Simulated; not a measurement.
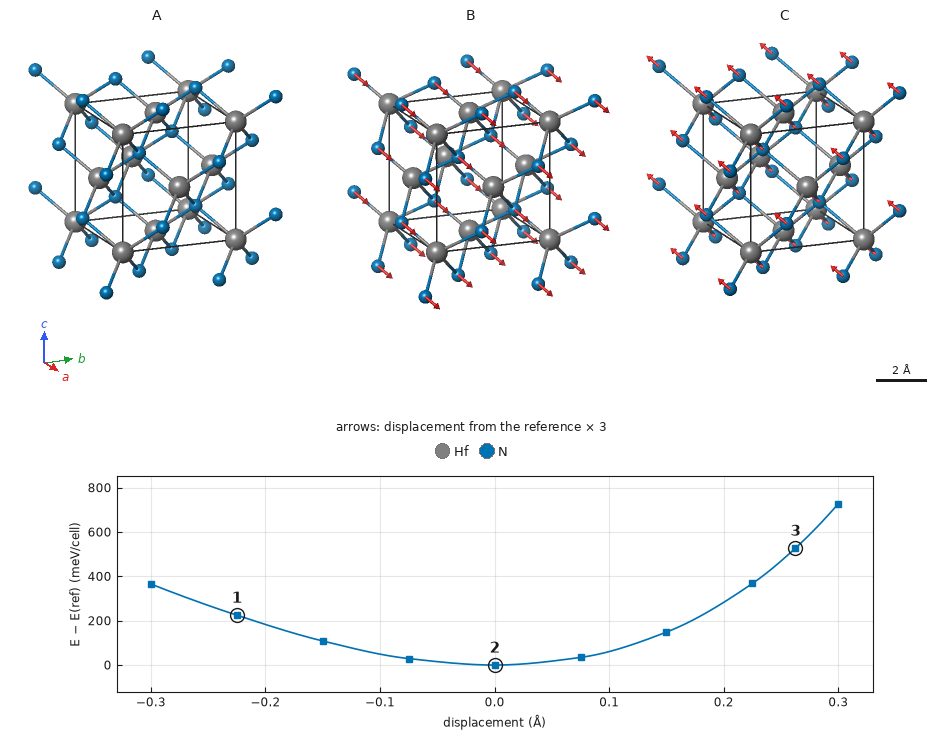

Solid HfN (F-43m): the whole N sublattice is shifted rigidly, towards the nearest copy of atom 1 (Hf) at 2.126 Å, all else fixed. The frames are shuffled; the numbered points of the plot belong to them. A ball-and-stick model of the conventional cell (4 times the calculation's cell), seen slightly off an axis. Red arrows: displacements from the reference. Lengths and directions refer to the drawn axes.

Level of theory: DFT LDA, scalar-relativistic, plane waves, PAW. Set-up: plane-wave cutoff 420 eV; k-point mesh 16 × 16 × 16; occupations gaussian; smearing width 0.15 eV; no spin polarisation. Energies (free energies at the smearing named) are counted from the cell as listed in its source, which wasn't relaxed.

**Which frame belongs to which numbered point?**

Point 1 is frame C (the displacement −0.225 Å, 225 meV/cell); 2 is frame A (the displacement 0.00 Å, 0 meV/cell); 3 is frame B (the displacement 0.2625 Å, 527 meV/cell). Of the computed points the lowest is at the displacement 0.00 Å, 0 meV/cell. The end points stand at 365 meV/cell (−0.30 Å) and 728 meV/cell (0.30 Å). A fit over the points gives a curvature at zero of about 11 eV/Å² per cell. The well is lopsided: at ±0.3000 Å the energy is 2.0 times higher on the positive side. At the highest point the shortest interatomic distance is 1.83 Å, against 2.13 Å in the reference. The distortion takes the space group from F-43m to R3m.

Cost: 10 of the runs behind this (LDA single point; inputs of 2 atoms) took 9.8 to 26 s of wall time each (median 20 s), on one thread of Intel Xeon at 2.7 GHz. Launch command: `dft run input.yaml --threads 1 --pin off --max-ram 2560MiB --backend cpu --events-out ev --progress --plain --runs-dir out`. The hosts were shared, and the program was a development build.
